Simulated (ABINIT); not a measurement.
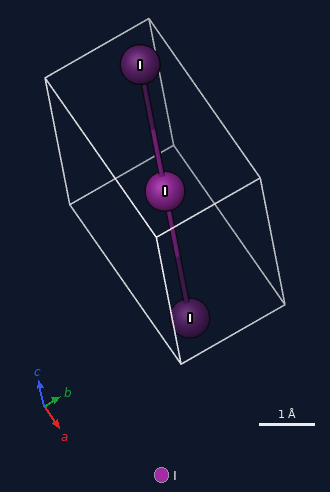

**Figure 1.** The input geometry (ball-and-stick view of the cell of the calculation, seen slightly off an axis; neighbours outside the cell are drawn fainter). An atom can appear more than once, as a periodic image. Near neighbours in the periodic cell (some may lie outside the picture): I has 2 I at 2.91 Å.

# I: optical-spectrum calculation (part 1 of 2)

The run: optical-spectrum calculation of I (C2/m, 1 atom in the cell). Method and program: Kohn-Sham DFT of a periodic cell, LDA, PseudoDojo NC SR LDA v0.4.1 standard, no spin polarisation (ABINIT 10.8.3).

The structure derives from a Materials Project entry.

### Log
```
.Version 10.8.3 of ABINIT
 DATASET    1 : space group C2/m (# 12); Bravais mC (1-face-center monocl.)
================================================================================
 Values of the parameters that define the memory need for DATASET  1.
     intxc =       0    ionmov =       0      iscf =       7    lmnmax =       6
     lnmax =       6     mgfft =      48  mpssoang =       3    mqgrid =    3001
     natom =       1  nloc_mem =       1    nspden =       1   nspinor =       1
    nsppol =       1      nsym =       4    n1xccc =    2501    ntypat =       1
    occopt =       3   xclevel =       1
       mpw =        2889          nfft =       73728          nkpt =         222
================================================================================
================================================================================

 DATASET    2 : space group C2/m (# 12); Bravais mC (1-face-center monocl.)
================================================================================
 Values of the parameters that define the memory need for DATASET  2.
     intxc =       0    ionmov =       0      iscf =      -3    lmnmax =       6
     lnmax =       6     mgfft =      48  mpssoang =       3    mqgrid =    3001
     natom =       1  nloc_mem =       1    nspden =       1   nspinor =       1
    nsppol =       1      nsym =       4    n1xccc =    2501    ntypat =       1
    occopt =       3   xclevel =       1
       mpw =        2889          nfft =       73728          nkpt =         222
================================================================================
================================================================================

 DATASET    3 : space group C2/m (# 12); Bravais mC (1-face-center monocl.)
================================================================================
 Values of the parameters that define the memory need for DATASET  3.
     intxc =       0    ionmov =       0      iscf =       7    lmnmax =       6
     lnmax =       6     mgfft =      48  mpssoang =       3    mqgrid =    3001
     natom =       1  nloc_mem =       1    nspden =       1   nspinor =       1
    nsppol =       1      nsym =       4    n1xccc =    2501    ntypat =       1
    occopt =       3   xclevel =       1
       mpw =        2889          nfft =       73728          nkpt =         222
================================================================================
================================================================================

--------------------------------------------------------------------------------
------------- Echo of variables that govern the present computation ------------
--------------------------------------------------------------------------------
 -outvars: echo values of preprocessed input variables --------
            acell      1.8897261259E+00  1.8897261259E+00  1.8897261259E+00 Bohr
              amu      1.26904470E+02
          chkprim           0
      chksymtnons           0
             ecut      3.90000000E+01 Hartree
           ecutsm      5.00000000E-01 Hartree
           getden1          0
           getden2          1
           getden3          0
           getwfk1          0
           getwfk2          0
           getwfk3          2
             iscf1          7
             iscf2         -3
             iscf3          7
                       outvar_i_n : Printing only first  50 k-points.
              ixc           7
           jdtset        1    2    3
                       outvar_i_n : Printing only first  50 k-points.
         kptrlatt        8    0    0      0    8    0      0    0   12
          kptrlen      5.81988484E+01
            natom           1
            nband1          8
            nband2         20
            nband3         16
           nbdbuf1          0
           nbdbuf2          4
           nbdbuf3          0
           ndtset           3
            ngfft          48      48      32
             nkpt         222
            nstep1         80
            nstep2        120
            nstep3         80
             nsym           4
           ntypat           1
                       prtocc : prtvol=0, do not print more k-points.
                       prtocc : prtvol=0, do not print more k-points.
                       prtocc : prtvol=0, do not print more k-points.
           occopt           3
        optdriver1          0
        optdriver2          0
        optdriver3          8
           prtden1          1
           prtden2          0
           prtden3          1
        prtebands           0
           prteig           0
           prtevk1          0
           prtevk2          0
           prtevk3          1
            prtwf1          0
            prtwf2          1
            prtwf3          1
            rprim      2.2949648400E+00 -3.5291289600E+00 -1.9144133000E-01
                       2.2949648400E+00  3.5291289600E+00 -1.9144133000E-01
                      -1.6450438000E+00  0.0000000000E+00  2.3964561300E+00
          spgroup          12
           tolsym      1.00000000E-06
           tolvrs1     1.00000000E-12
           tolvrs2     0.00000000E+00
           tolvrs3     0.00000000E+00
           tolwfr1     0.00000000E+00
           tolwfr2     1.00000000E-12
           tolwfr3     0.00000000E+00
           tsmear      1.83746611E-03 Hartree
            typat      1
         wfk_task1          0
         wfk_task2          0
         wfk_task3          7
                       outvars : Printing only first  50 k-points.
           xangst      1.4724429400E+00 -3.9095877888E-17  1.0067867350E+00
            xcart      2.7825138926E+00 -7.3880501860E-17  1.9025511963E+00
             xred      5.0000000000E-01  5.0000000000E-01  5.0000000000E-01
            znucl       53.00000

================================================================================

 chkinp: Checking input parameters for consistency, jdtset=   1.

 chkinp: Checking input parameters for consistency, jdtset=   2.

 chkinp: Checking input parameters for consistency, jdtset=   3.

================================================================================
== DATASET  1 ==================================================================

--- !DatasetInfo
iteration_state: {dtset: 1, }
dimensions: {natom: 1, nkpt: 222, mband: 8, nsppol: 1, nspinor: 1, nspden: 1, mpw: 2889, }
cutoff_energies: {ecut:  39.0, pawecutdg:  -1.0, }
electrons: {nelect:   7.00000000E+00, charge:   0.00000000E+00, occopt:   3.00000000E+00, tsmear:   1.83746611E-03, }
meta: {optdriver: 0, ionmov: 0, optcell: 0, iscf: 7, paral_kgb: 0, }
...

 Exchange-correlation functional for the present dataset will be:
  LDA: Perdew-Wang 92 LSD fit to Ceperley-Alder data - ixc=7
  J.P.Perdew and Y.Wang, PRB 45, 13244 (1992)

 Real(R)+Recip(G) space primitive vectors, cartesian coordinates (Bohr,Bohr^-1):
 R(1)=  4.3368550 -6.6690872 -0.3617717  G(1)=  0.1222937 -0.0749728  0.0839483
 R(2)=  4.3368550  6.6690872 -0.3617717  G(2)=  0.1222937  0.0749728  0.0839483
 R(3)= -3.1086822  0.0000000  4.5286458  G(3)=  0.0195389  0.0000000  0.2342290
 Unit cell volume ucvol=  2.4696226E+02 bohr^3
 Angles (23,13,12)=  1.10222309E+02  1.10222309E+02  1.13747023E+02 degrees

 getcut: wavevector=  0.0000  0.0000  0.0000  ngfft=  48  48  32
         ecut(hartree)=     39.000   => boxcut(ratio)=   2.07227

--- Pseudopotential description ------------------------------------------------
- pspini: atom type   1  psp file is ./I.upf
  53.00000   7.00000  180309                  znucl, zion, pspdat
12 -1012 2 -1 1182                            pspcod,pspxc,lmax,lloc,mmax
     nproj     2     2     2

   1.20309002E+02                                ecore*ucvol(ha*bohr**3)
--------------------------------------------------------------------------------

================================================================================

--- !BeginCycle
iteration_state: {dtset: 1, }
solver: {iscf: 7, nstep: 80, nline: 4, wfoptalg: 0, }
tolerances: {tolvrs: 1.00E-12, }
...

     iter   Etot(hartree)      deltaE(h)  residm     vres2
 ETOT  1  -13.005319469373    -1.301E+01 4.403E-02 1.293E+01
 ETOT  2  -13.011861365484    -6.542E-03 6.602E-03 3.939E-01
 ETOT  3  -13.011878931702    -1.757E-05 1.421E-03 2.876E-02
 ETOT  4  -13.011880000410    -1.069E-06 5.616E-04 7.263E-04
 ETOT  5  -13.011880023773    -2.336E-08 6.173E-04 6.555E-06
 ETOT  6  -13.011880023993    -2.208E-10 2.187E-04 1.476E-07
 ETOT  7  -13.011880023999    -5.310E-12 2.938E-04 1.075E-09
 ETOT  8  -13.011880023999    -3.730E-14 7.040E-05 7.925E-12
 ETOT  9  -13.011880023999    -2.238E-13 9.350E-05 1.800E-13

 At SCF step    9       vres2   =  1.80E-13 < tolvrs=  1.00E-12 =>converged.

 Cartesian components of stress tensor (hartree/bohr^3)
  sigma(1 1)= -1.46971650E-05  sigma(3 2)=  0.00000000E+00
  sigma(2 2)=  7.50886762E-06  sigma(3 1)=  1.14326886E-05
  sigma(3 3)= -2.08315481E-05  sigma(2 1)=  0.00000000E+00

--- !ResultsGS
iteration_state: {dtset: 1, }
comment   : Summary of ground state results
lattice_vectors:
- [  4.3368550,  -6.6690872,  -0.3617717, ]
- [  4.3368550,   6.6690872,  -0.3617717, ]
- [ -3.1086822,   0.0000000,   4.5286458, ]
lattice_lengths: [   7.96341,    7.96341,    5.49295, ]
lattice_angles: [110.222, 110.222, 113.747, ] # degrees, (23, 13, 12)
lattice_volume:   2.4696226E+02
convergence: {deltae: -2.238E-13, res2:  1.800E-13, residm:  9.350E-05, diffor: null, }
etotal    :  -1.30118800E+01
entropy   :   0.00000000E+00
fermie    :   9.55227614E-02
cartesian_stress_tensor: # hartree/bohr^3
- [ -1.46971650E-05,   0.00000000E+00,   1.14326886E-05, ]
- [  0.00000000E+00,   7.50886762E-06,   0.00000000E+00, ]
- [  1.14326886E-05,   0.00000000E+00,  -2.08315481E-05, ]
pressure_GPa:   2.7479E-01
xred      :
- [  5.0000E-01,   5.0000E-01,   5.0000E-01,  I]
cartesian_forces: # hartree/bohr
- [ -0.00000000E+00,  -0.00000000E+00,  -0.00000000E+00, ]
force_length_stats: {min:   0.00000000E+00, max:   0.00000000E+00, mean:   0.00000000E+00, }
...

 Integrated electronic density in atomic spheres:
 ------------------------------------------------
 Atom  Sphere_radius  Integrated_density
    1        2.00000          2.84652775
================================================================================

 ----iterations are completed or convergence reached----

 Mean square residual over all n,k,spin=   79.141E-09; max=  93.501E-06
 reduced coordinates (array xred) for    1 atoms
       0.500000000000      0.500000000000      0.500000000000
 rms dE/dt=  0.0000E+00; max dE/dt=  0.0000E+00; dE/dt below (all hartree)
    1       0.000000000000      0.000000000000      0.000000000000

 cartesian coordinates (angstrom) at end:
    1      1.47244294000000    -0.00000000000000     1.00678673500000
```

Timing: the ABINIT run behind this took 6.4 min of wall time on one thread of Arm Neoverse V1. The host was shared with other jobs, which can slow a run.
